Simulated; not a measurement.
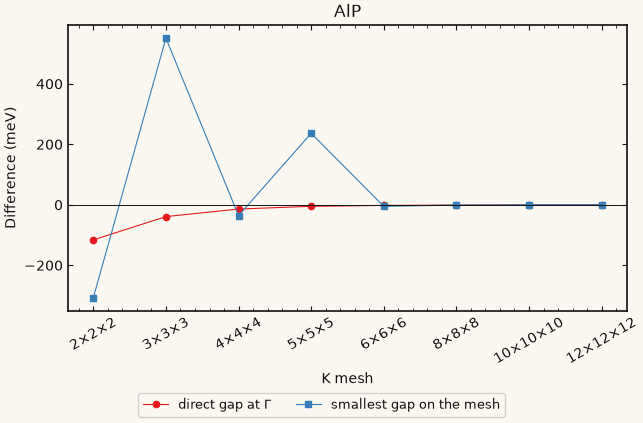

Gaps of zincblende AlP, space group F-43m, 2 atoms in the primitive cell (cubic a = 5.451 Å) as the k mesh is raised, all else fixed. The plot shows differences from the last run, and for the smallest gap from the finest mesh that holds both band edges. Method: LDA, all-electron LAPW, no spin polarisation, no spin-orbit coupling, Fermi-Dirac smearing of 0.05 eV.

Question: How well are these gaps converged with the k mesh?

Answer: The direct gap at Γ starts −116 meV from the last run and stays within 10 meV of it from 5×5×5 on. The smallest gap needs the band edges (Γ and X) on the mesh. The meshes that have them give 1.131 eV (2×2×2), 1.402 eV (4×4×4), 1.433 eV (6×6×6), 1.437 eV (8×8×8), 1.438 eV (10×10×10) and 1.438 eV (12×12×12), the last being the best value; the others give 1.989 eV (3×3×3) and 1.674 eV (5×5×5).

| k mesh | direct gap at Γ (eV) | smallest gap on the mesh (eV) |
| --- | --- | --- |
| 2×2×2 | 3.026 | 1.131 |
| 3×3×3 | 3.103 | 1.989 |
| 4×4×4 | 3.128 | 1.402 |
| 5×5×5 | 3.137 | 1.674 |
| 6×6×6 | 3.140 | 1.433 |
| 8×8×8 | 3.141 | 1.437 |
| 10×10×10 | 3.142 | 1.438 |
| 12×12×12 | 3.142 | 1.438 |

LDA, GGA and most meta-GGA functionals understate gaps.

Time and hardware: 8 timed runs behind this took 0.77 to 9.7 s of wall time each (median 2.2 s), on one thread of Arm Neoverse V2. Launch command: `dft run input.yaml --threads 1 --pin off --max-ram 3072MiB --backend cpu --events-out ev --progress --plain --runs-dir out`. The hosts were shared, and the program was a development build.
